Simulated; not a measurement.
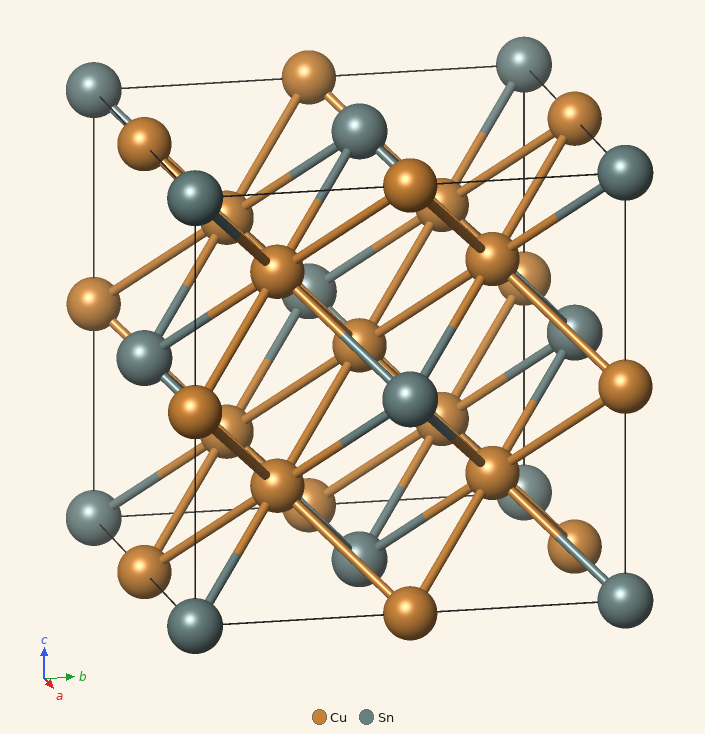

Drawn in the ball-and-stick manner and seen slightly off an axis. The parallelepiped is the conventional unit cell.

Cell constants: a = 6.052 Å, b = 6.052 Å, c = 6.052 Å, α = 90.00°, β = 90.00°, γ = 90.00°.

The composition is Cu3Sn.

Which Bravais lattice does it have?

Face-centred cubic.

Structure type?

D0₃ (BiF₃ or Fe₃Al type).

What is the topology of the bonding, in broad terms?

The bonds build a three-dimensional framework.

Starting structure: a structure listed in the Materials Project. Earlier steps of the study may have refined or changed the cell and positions. It was run through an electronic-structure code as a DFT input.

Run time: the PBEsol single point behind this took 52 s of wall time on 2 threads of Intel Xeon 6975P-C (Granite Rapids). Shared host; development build.
